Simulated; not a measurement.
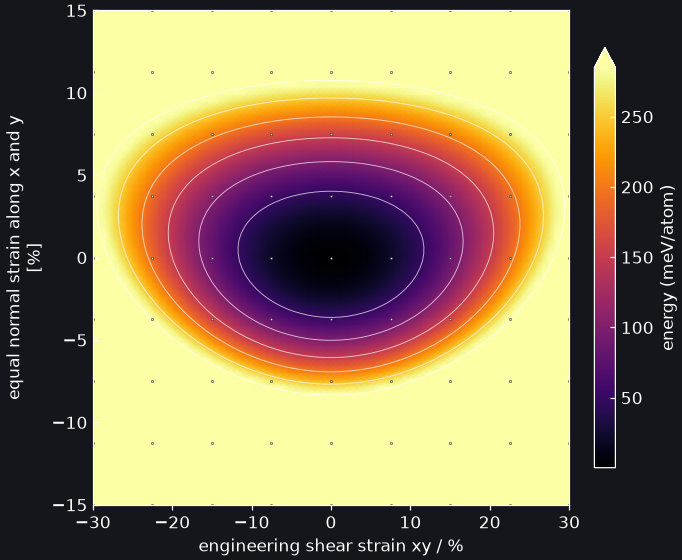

Al₂O₃ (Cmc2_1, No. 36; 10 atoms in the cell). 
- The energy is mapped over two homogeneous strains (x along [1 0 0], y along [0 1 0], z along [0 0 1] of the conventional cell).
- The first coordinate is: engineering shear strain xy; the second: equal normal strain along x and y.
- Nothing is relaxed (fractional coordinates fixed).
- The grid has 9 × 9 points; 45 points were computed and 36 follow by symmetry.
- Points are written as (first, second).
- All energies are given in meV/atom relative to the lowest grid point.
- These are results of an electronic-structure code, DFT PBEsol, scalar-relativistic, plane waves, PAW, not measurements. Settings: cutoff 520 eV, k-mesh 6×6×6, gaussian smearing 0.05 eV, no spin polarisation.

The picture shows a smooth colour map with a few white contour lines, dots at the grid points, one colour for all values above the top of the scale. Between grid points the surface is interpolated.

Question: Where is the minimum, and how stiff is the crystal against these two strains (in GPa)?

Answer: The interpolated minimum is at 0.0 % and 0.0 %. Divided by the cell volume of 132.6 Å³, the second derivatives of the energy there are about 89 GPa along the first strain and 830 GPa along the second, with a cross term of about 0 GPa (clamped ions). Round the minimum the two coordinates are nearly uncoupled.

PAW datasets: the set soft_1.

The run behind this (10 atoms in its input) took 2.5 min of wall time on 4 threads of AMD EPYC 9R45 (Zen 5). Launch command: `dft run input.yaml --threads 4 --pin off --max-ram 8192MiB --backend cpu --events-out ev --progress --plain --runs-dir out`. The host was shared, and the program was a development build.
